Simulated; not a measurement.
Consider N.

```
N
1.0
     4.62582    0.00000    0.00000
    -2.31291    4.00607    0.00000
     0.00000    0.00000    7.01125
N
4
Direct
  0.33333 0.66667 0.32844
  0.33333 0.66667 0.17156
  0.66667 0.33333 0.82844
  0.66667 0.33333 0.67156
```

Space group P6₃/mmc; a structure from a database of computed crystals, not necessarily the ambient phase.

Theory: DFT PBEsol, scalar-relativistic, plane waves, PAW.

> Predict the valence pseudo-density and electron localisation function between the atoms.

N–N (1.10 Å): ρ is about 4.6 e/Å³ halfway; the ELF peaks at about 0.85 between the atoms (inside overlapping PAW spheres, so only a guide) (a multiple bond).

> Does the calculation make it a metal, or give it a gap?

It is gapped, with a Kohn–Sham gap of 7.4 eV on the k-point mesh (the band edges may lie off the mesh, which would make the gap smaller).

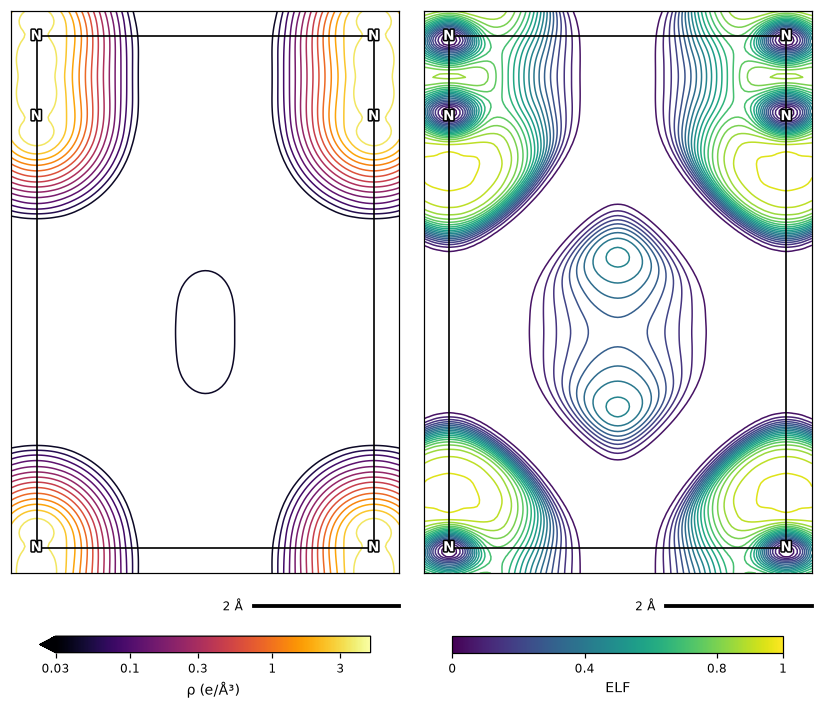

Computed valence pseudo-density and electron localisation function on the (100) plane of the conventional cell, in this order. 

Timing: the PBEsol cell relaxation behind this (4 atoms in its input) took 17 s of wall time on 2 threads of Intel Xeon Platinum 8375C (Ice Lake), with a peak memory of 0.48 GiB. The host was shared with other jobs. The program was a development build.
